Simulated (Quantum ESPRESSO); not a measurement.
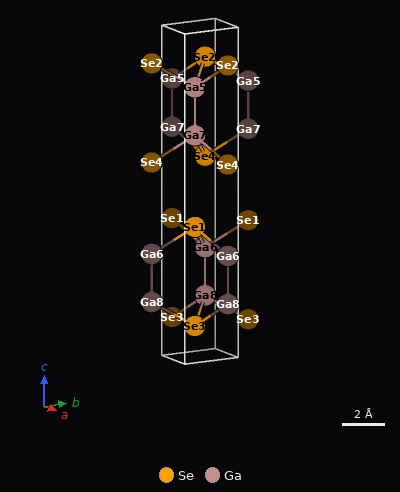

*The structure as given in the input (ball-and-stick view of the cell of the calculation, seen slightly off an axis; neighbours outside the cell are drawn fainter; atoms are numbered from 1 in the order of the input). An atom can appear more than once, as a periodic image.*

# Run report: GaSe, band-structure run (part 1 of 2)

The run: band-structure run of GaSe (P6₃/mmc, 8 atoms in the cell). Method and program: Kohn-Sham DFT of a periodic cell, LDA, GBRV 1.5 LDA, no spin polarisation (Quantum ESPRESSO 7.5).

The structure derives from an entry of the Crystallography Open Database.

## Input file
```
&CONTROL
  calculation = 'scf'
  prefix = 'pwscf'
  outdir = './tmp'
  pseudo_dir = './pseudo'
  tprnfor = .true.
  tstress = .true.
  disk_io = 'low'
/
&SYSTEM
  ibrav = 0
  celldm(1) = 8
  nat = 8
  ntyp = 2
  ecutwfc = 56
  ecutrho = 448
  nbnd = 64
  occupations = 'smearing'
  smearing = 'fd'
  degauss = 0.00367493
/
&ELECTRONS
  conv_thr = 1.6d-09
  electron_maxstep = 120
  mixing_beta = 0.5
/
ATOMIC_SPECIES
Se    78.9710 se_lda_v1.uspp.F.UPF
Ga    69.7230 ga_lda_v1.4.uspp.F.UPF
CELL_PARAMETERS alat
  0.8839193947937   0.0000000000000   0.0000000000000
 -0.4419596973969   0.7654966507982   0.0000000000000
  0.0000000000000   0.0000000000000   3.7603187722397
ATOMIC_POSITIONS crystal
Se     0.6666666667    0.3333333333    0.4000000000
Se     0.3333333333    0.6666666667    0.9000000000
Se     0.6666666667    0.3333333333    0.1000000000
Se     0.3333333333    0.6666666667    0.6000000000
Ga     0.6666666667    0.3333333333    0.8230000000
Ga     0.3333333333    0.6666666667    0.3230000000
Ga     0.6666666667    0.3333333333    0.6770000000
Ga     0.3333333333    0.6666666667    0.1770000000
K_POINTS automatic
8 8 2 0 0 0
```

## File bands.in
```
&CONTROL
  calculation = 'bands'
  prefix = 'pwscf'
  outdir = './tmp'
  pseudo_dir = './pseudo'
  disk_io = 'low'
  verbosity = 'high'
/
&SYSTEM
  ibrav = 0
  celldm(1) = 8
  nat = 8
  ntyp = 2
  ecutwfc = 56
  ecutrho = 448
  nbnd = 64
  occupations = 'smearing'
  smearing = 'fd'
  degauss = 0.00367493
/
&ELECTRONS
  conv_thr = 1d-08
  electron_maxstep = 120
  mixing_beta = 0.5
  diago_full_acc = .true.
  startingwfc = 'random'
/
ATOMIC_SPECIES
Se    78.9710 se_lda_v1.uspp.F.UPF
Ga    69.7230 ga_lda_v1.4.uspp.F.UPF
CELL_PARAMETERS alat
  0.8839193947937   0.0000000000000   0.0000000000000
 -0.4419596973969   0.7654966507982   0.0000000000000
  0.0000000000000   0.0000000000000   3.7603187722397
ATOMIC_POSITIONS crystal
Se     0.6666666667    0.3333333333    0.4000000000
Se     0.3333333333    0.6666666667    0.9000000000
Se     0.6666666667    0.3333333333    0.1000000000
Se     0.3333333333    0.6666666667    0.6000000000
Ga     0.6666666667    0.3333333333    0.8230000000
Ga     0.3333333333    0.6666666667    0.3230000000
Ga     0.6666666667    0.3333333333    0.6770000000
Ga     0.3333333333    0.6666666667    0.1770000000
K_POINTS crystal
60
 0.0000000000  0.0000000000  0.0000000000 1
 0.0555555556  0.0000000000  0.0000000000 1
 0.1111111111  0.0000000000  0.0000000000 1
 0.1666666667  0.0000000000  0.0000000000 1
 0.2222222222  0.0000000000  0.0000000000 1
 0.2777777778  0.0000000000  0.0000000000 1
 0.3333333333  0.0000000000  0.0000000000 1
 0.3888888889  0.0000000000  0.0000000000 1
 0.4444444444  0.0000000000  0.0000000000 1
 0.5000000000  0.0000000000  0.0000000000 1
 0.4666666667  0.0666666667  0.0000000000 1
 0.4333333333  0.1333333333  0.0000000000 1
 0.4000000000  0.2000000000  0.0000000000 1
 0.3666666667  0.2666666667  0.0000000000 1
 0.3333333333  0.3333333333  0.0000000000 1
 0.3030303030  0.3030303030  0.0000000000 1
 0.2727272727  0.2727272727  0.0000000000 1
 0.2424242424  0.2424242424  0.0000000000 1
 0.2121212121  0.2121212121  0.0000000000 1
 0.1818181818  0.1818181818  0.0000000000 1
 0.1515151515  0.1515151515  0.0000000000 1
 0.1212121212  0.1212121212  0.0000000000 1
 0.0909090909  0.0909090909  0.0000000000 1
 0.0606060606  0.0606060606  0.0000000000 1
 0.0303030303  0.0303030303  0.0000000000 1
 0.0000000000  0.0000000000  0.0000000000 1
 0.0000000000  0.0000000000  0.5000000000 1
 0.0500000000  0.0000000000  0.5000000000 1
 0.1000000000  0.0000000000  0.5000000000 1
 0.1500000000  0.0000000000  0.5000000000 1
 0.2000000000  0.0000000000  0.5000000000 1
 0.2500000000  0.0000000000  0.5000000000 1
 0.3000000000  0.0000000000  0.5000000000 1
 0.3500000000  0.0000000000  0.5000000000 1
 0.4000000000  0.0000000000  0.5000000000 1
 0.4500000000  0.0000000000  0.5000000000 1
 0.5000000000  0.0000000000  0.5000000000 1
 0.4666666667  0.0666666667  0.5000000000 1
 0.4333333333  0.1333333333  0.5000000000 1
 0.4000000000  0.2000000000  0.5000000000 1
 0.3666666667  0.2666666667  0.5000000000 1
 0.3333333333  0.3333333333  0.5000000000 1
 0.3076923077  0.3076923077  0.5000000000 1
 0.2820512821  0.2820512821  0.5000000000 1
 0.2564102564  0.2564102564  0.5000000000 1
 0.2307692308  0.2307692308  0.5000000000 1
 0.2051282051  0.2051282051  0.5000000000 1
 0.1794871795  0.1794871795  0.5000000000 1
 0.1538461538  0.1538461538  0.5000000000 1
 0.1282051282  0.1282051282  0.5000000000 1
 0.1025641026  0.1025641026  0.5000000000 1
 0.0769230769  0.0769230769  0.5000000000 1
 0.0512820513  0.0512820513  0.5000000000 1
 0.0256410256  0.0256410256  0.5000000000 1
 0.0000000000  0.0000000000  0.5000000000 1
 0.5000000000  0.0000000000  0.5000000000 1
 0.5000000000  0.0000000000  0.2500000000 1
 0.5000000000  0.0000000000  0.0000000000 1
 0.3333333333  0.3333333333  0.0000000000 1
 0.3333333333  0.3333333333  0.5000000000 1
```

Launched with:
```bash
OMP_NUM_THREADS=1 mpirun -n 2 pw.x -nk 2 -in pw.in > pw.out
OMP_NUM_THREADS=1 mpirun -n 2 pw.x -nk 2 -in bands.in > bands.out
```

## What the program printed
```
This program is part of the open-source Quantum ESPRESSO suite
     for quantum simulation of materials; please cite
         "P. Giannozzi et al., J. Phys.:Condens. Matter 21 395502 (2009);
         "P. Giannozzi et al., J. Phys.:Condens. Matter 29 465901 (2017);
         "P. Giannozzi et al., J. Chem. Phys. 152 154105 (2020);
          URL
     in publications or presentations arising from this work. More details at

     Message from routine setup:
     using ibrav=0 with symmetry is DISCOURAGED, use correct ibrav instead

     K-points division:     npool     =       2
     Subspace diagonalization in iterative solution of the eigenvalue problem:
     a serial algorithm will be used

     G-vector sticks info
     --------------------
     sticks:   dense  smooth     PW     G-vecs:    dense   smooth      PW
     Sum        1531     769    223               208373    73751   11483

     Using Slab Decomposition

     bravais-lattice index     =            0
     lattice parameter (alat)  =       8.0000  a.u.
     unit-cell volume          =    1302.7185 (a.u.)^3
     number of atoms/cell      =            8
     number of atomic types    =            2
     number of electrons       =       100.00
     number of Kohn-Sham states=           64
     kinetic-energy cutoff     =      56.0000  Ry
     charge density cutoff     =     448.0000  Ry
     scf convergence threshold =      1.6E-09
     mixing beta               =       0.5000
     number of iterations used =            8  plain     mixing
     Exchange-correlation=  SLA  PZ   NOGX NOGC
                           (   1   1   0   0   0   0   0)

     celldm(1)=   8.000000  celldm(2)=   0.000000  celldm(3)=   0.000000
     celldm(4)=   0.000000  celldm(5)=   0.000000  celldm(6)=   0.000000

     crystal axes: (cart. coord. in units of alat)
               a(1) = (   0.883919   0.000000   0.000000 )
               a(2) = (  -0.441960   0.765497   0.000000 )
               a(3) = (   0.000000   0.000000   3.760319 )

     reciprocal axes: (cart. coord. in units 2 pi/alat)
               b(1) = (  1.131325  0.653171 -0.000000 )
               b(2) = (  0.000000  1.306341  0.000000 )
               b(3) = (  0.000000 -0.000000  0.265935 )

     PseudoPot. # 1 for Se read from file:
     se_lda_v1.uspp.F.UPF
     Pseudo is Ultrasoft + core correction, Zval =  6.0
     Generated by new atomic code, or converted to UPF format
     Using radial grid of  877 points,  6 beta functions with:
                l(1) =   0
                l(2) =   0
                l(3) =   1
                l(4) =   1
                l(5) =   2
                l(6) =   2
     Q(r) pseudized with  8 coefficients,  rinner =    1.300   1.300   1.300
                                                       1.300   1.300

     PseudoPot. # 2 for Ga read from file:
     ga_lda_v1.4.uspp.F.UPF
     Pseudo is Ultrasoft + core correction, Zval = 19.0
     Generated by new atomic code, or converted to UPF format
     Using radial grid of  871 points,  6 beta functions with:
                l(1) =   0
                l(2) =   0
                l(3) =   1
                l(4) =   1
                l(5) =   2
                l(6) =   2
     Q(r) pseudized with  8 coefficients,  rinner =    1.250   1.250   1.250
                                                       1.250   1.250

     atomic species   valence    mass     pseudopotential
     Se                6.00    78.97100     Se( 1.00)
     Ga               19.00    69.72300     Ga( 1.00)

     24 Sym. Ops., with inversion, found (12 have fractional translation)

   Cartesian axes

     site n.     atom                  positions (alat units)
         1        Se     tau(   1) = (   0.4419597   0.2551656   1.5041275  )
         2        Se     tau(   2) = (  -0.0000000   0.5103311   3.3842869  )
         3        Se     tau(   3) = (   0.4419597   0.2551656   0.3760319  )
         4        Se     tau(   4) = (  -0.0000000   0.5103311   2.2561913  )
         5        Ga     tau(   5) = (   0.4419597   0.2551656   3.0947423  )
         6        Ga     tau(   6) = (  -0.0000000   0.5103311   1.2145830  )
         7        Ga     tau(   7) = (   0.4419597   0.2551656   2.5457358  )
         8        Ga     tau(   8) = (  -0.0000000   0.5103311   0.6655764  )

     number of k points=    20  Fermi-Dirac smearing, width (Ry)=  0.0037
                       cart. coord. in units 2pi/alat
        k(    1) = (   0.0000000   0.0000000   0.0000000), wk =   0.0156250
        k(    2) = (   0.0000000   0.0000000  -0.1329675), wk =   0.0156250
        k(    3) = (   0.0000000   0.1632927   0.0000000), wk =   0.0937500
        k(    4) = (   0.0000000   0.1632927  -0.1329675), wk =   0.0937500
        k(    5) = (   0.0000000   0.3265854   0.0000000), wk =   0.0937500
        k(    6) = (   0.0000000   0.3265854  -0.1329675), wk =   0.0937500
        k(    7) = (   0.0000000   0.4898780   0.0000000), wk =   0.0937500
        k(    8) = (   0.0000000   0.4898780  -0.1329675), wk =   0.0937500
        k(    9) = (   0.0000000  -0.6531707   0.0000000), wk =   0.0468750
        k(   10) = (   0.0000000  -0.6531707  -0.1329675), wk =   0.0468750
        k(   11) = (   0.1414156   0.2449390   0.0000000), wk =   0.0937500
        k(   12) = (   0.1414156   0.2449390  -0.1329675), wk =   0.0937500
        k(   13) = (   0.1414156   0.4082317   0.0000000), wk =   0.1875000
        k(   14) = (   0.1414156   0.4082317  -0.1329675), wk =   0.1875000
        k(   15) = (   0.1414156   0.5715244   0.0000000), wk =   0.1875000
        k(   16) = (   0.1414156   0.5715244  -0.1329675), wk =   0.1875000
        k(   17) = (   0.2828312   0.4898780   0.0000000), wk =   0.0937500
        k(   18) = (   0.2828312   0.4898780  -0.1329675), wk =   0.0937500
        k(   19) = (   0.2828312   0.6531707   0.0000000), wk =   0.0937500
        k(   20) = (   0.2828312   0.6531707  -0.1329675), wk =   0.0937500

     Dense  grid:   208373 G-vectors     FFT dimensions: (  48,  48, 216)

     Smooth grid:    73751 G-vectors     FFT dimensions: (  36,  36, 144)

     Initial potential from superposition of free atoms

     starting charge      95.9998, renormalised to     100.0000
     Starting wfcs are   64 randomized atomic wfcs

     Self-consistent Calculation

     iteration #  1     ecut=    56.00 Ry     beta= 0.50
     Davidson diagonalization with overlap
     ethr =  1.00E-02,  avg # of iterations =  5.8

     total energy              =   -1824.27260198 Ry
     estimated scf accuracy    <      18.71363895 Ry

     iteration #  2     ecut=    56.00 Ry     beta= 0.50
     Davidson diagonalization with overlap
     ethr =  1.00E-02,  avg # of iterations =  2.1

     total energy              =   -1831.24473938 Ry
     estimated scf accuracy    <       8.54287884 Ry

     iteration #  3     ecut=    56.00 Ry     beta= 0.50
     Davidson diagonalization with overlap
     ethr =  8.54E-03,  avg # of iterations =  2.0

     total energy              =   -1832.75796373 Ry
     estimated scf accuracy    <       1.99857759 Ry

     iteration #  4     ecut=    56.00 Ry     beta= 0.50
     Davidson diagonalization with overlap
     ethr =  2.00E-03,  avg # of iterations =  2.0

     total energy              =   -1832.93684380 Ry
     estimated scf accuracy    <       0.12404251 Ry

     iteration #  5     ecut=    56.00 Ry     beta= 0.50
     Davidson diagonalization with overlap
     ethr =  1.24E-04,  avg # of iterations =  3.2

     total energy              =   -1832.95981327 Ry
     estimated scf accuracy    <       0.00589890 Ry

     iteration #  6     ecut=    56.00 Ry     beta= 0.50
     Davidson diagonalization with overlap
     ethr =  5.90E-06,  avg # of iterations =  4.7

     total energy              =   -1832.96018349 Ry
     estimated scf accuracy    <       0.00340533 Ry

     iteration #  7     ecut=    56.00 Ry     beta= 0.50
     Davidson diagonalization with overlap
     ethr =  3.41E-06,  avg # of iterations =  2.0

     total energy              =   -1832.96116418 Ry
     estimated scf accuracy    <       0.00006787 Ry

     iteration #  8     ecut=    56.00 Ry     beta= 0.50
     Davidson diagonalization with overlap
     ethr =  6.79E-08,  avg # of iterations =  5.5

     total energy              =   -1832.96122604 Ry
     estimated scf accuracy    <       0.00000330 Ry

     iteration #  9     ecut=    56.00 Ry     beta= 0.50
     Davidson diagonalization with overlap
     ethr =  3.30E-09,  avg # of iterations =  5.6

     total energy              =   -1832.96122736 Ry
     estimated scf accuracy    <       0.00000072 Ry

     iteration # 10     ecut=    56.00 Ry     beta= 0.50
     Davidson diagonalization with overlap
     ethr =  7.18E-10,  avg # of iterations =  4.0

     total energy              =   -1832.96122755 Ry
     estimated scf accuracy    <       0.00000005 Ry

     iteration # 11     ecut=    56.00 Ry     beta= 0.50
     Davidson diagonalization with overlap
     ethr =  4.57E-11,  avg # of iterations =  4.8

     End of self-consistent calculation

          k = 0.0000 0.0000 0.0000 (  9305 PWs)   bands (ev):

   -87.6279 -87.6279 -87.6279 -87.6279 -87.6255 -87.6255 -87.6255 -87.6255
   -87.6106 -87.6106 -87.5811 -87.5811  -8.7705  -8.7703  -8.5766  -8.5766
    -8.5765  -8.5765  -8.4798  -8.4798  -8.4798  -8.4798  -8.4511  -8.4511
    -8.4511  -8.4511  -8.2955  -8.2955  -8.2954  -8.2954  -8.2717  -8.2637
    -7.7065  -7.4938  -7.4719  -7.2389  -0.9111  -0.5296   1.7456   2.8761
     4.7400   5.2836   5.2836   5.4181   5.4181   5.4274   5.4274   5.5705
     5.5705   6.4765   7.4409   8.5375   8.8056   8.8779  10.3998  10.3998
    10.4774  10.4774  12.0171  12.0171  12.2104  12.2104  12.8862  13.0691

          k = 0.0000 0.0000-0.1330 (  9300 PWs)   bands (ev):

   -87.6279 -87.6279 -87.6279 -87.6279 -87.6255 -87.6255 -87.6255 -87.6255
   -87.6106 -87.6106 -87.5811 -87.5811  -8.7704  -8.7704  -8.5765  -8.5765
    -8.5765  -8.5765  -8.4798  -8.4798  -8.4798  -8.4798  -8.4511  -8.4511
    -8.4511  -8.4511  -8.2955  -8.2955  -8.2955  -8.2955  -8.2678  -8.2678
    -7.6423  -7.6423  -7.3132  -7.3132  -0.7403  -0.7403   2.2476   2.2476
     5.3234   5.3234   5.3234   5.3234   5.5263   5.5263   5.5263   5.5263
     5.5453   5.5453   8.1361   8.1361   8.8403   8.8403  10.4369  10.4369
    10.4369  10.4369  12.1143  12.1143  12.1143  12.1143  12.9200  12.9200

          k = 0.0000 0.1633 0.0000 (  9257 PWs)   bands (ev):

   -87.6279 -87.6279 -87.6279 -87.6279 -87.6255 -87.6255 -87.6255 -87.6255
   -87.6106 -87.6106 -87.5811 -87.5811  -8.7681  -8.7679  -8.6161  -8.6111
    -8.5773  -8.5772  -8.4923  -8.4876  -8.4870  -8.4867  -8.4731  -8.4731
    -8.4448  -8.4447  -8.3274  -8.3236  -8.2966  -8.2965  -8.2276  -8.2268
    -7.5212  -7.3186  -7.3028  -7.0786  -0.7961  -0.4706   1.8456   2.6294
     4.0010   4.2850   4.3058   4.7682   5.0087   5.1664   5.1864   5.2101
     5.3595   6.3122   8.4835   9.0996   9.2363   9.4686  10.0912  10.3171
    10.6616  10.6835  11.4298  11.8122  12.4718  12.6334  12.7983  13.4588

          k = 0.0000 0.1633-0.1330 (  9262 PWs)   bands (ev):
```

Run time: the LDA band structure behind this (8 atoms in its input) took 14 min of wall time on 2 MPI ranks of Intel Xeon Platinum 8488C (Sapphire Rapids). The host was shared, so the time is rough.
